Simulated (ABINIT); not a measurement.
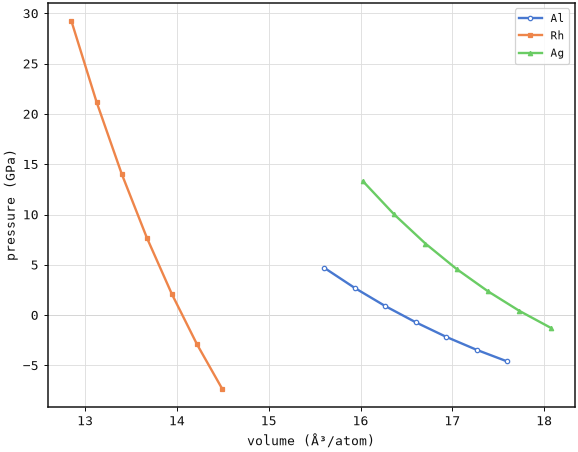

**Figure.** Pressure against volume, with one curve for each element, for Ag, Al and Rh (all in space group Fm-3m (No. 225)).

Settings that differ: Al: wave cutoff 435 eV, k mesh 11×11×11; Rh: wave cutoff 707 eV, k mesh 12×12×12; Ag: wave cutoff 599 eV, k mesh 11×11×11.

The fitted equilibrium volumes, smallest first, are Rh 14.058, Al 16.476, Ag 17.813 Å³/atom. The fitted bulk moduli, smallest first, are Al 79.0, Ag 91.2, Rh 259.0 GPa. For Al, the pressure falls from 4.69 GPa at volume 15.61 Å³/atom to −4.61 GPa at 17.60 Å³/atom, and changes sign near 16.45 Å³/atom. For Rh, the pressure falls from 29.22 GPa at volume 12.85 Å³/atom to −7.31 GPa at 14.49 Å³/atom, and changes sign near 14.06 Å³/atom. For Ag, the pressure falls from 13.32 GPa at volume 16.03 Å³/atom to −1.26 GPa at 18.07 Å³/atom, and changes sign near 17.82 Å³/atom.

Computed with ABINIT 10.8.3: plane-wave DFT, no spin polarisation; energies at scaled volumes of the given cell, shape and fractions fixed, counted from the fit's minimum, third-order Birch-Murnaghan fit. Level: PBE.

- occupations: Fermi–Dirac
- smearing width: 0.05 eV
- potentials: SPMS NC PBE v1.0

Keep in mind: pressures at fixed basis lie under the slope of the energies.

Cost: 3 timed runs behind this (PBE equation of state) needed 10 to 72 s of wall time each, on one thread of Arm Neoverse V1 or Arm Neoverse V2. Launch command: `abinit run.abi > log 2>&1`. The hosts were shared with other jobs.
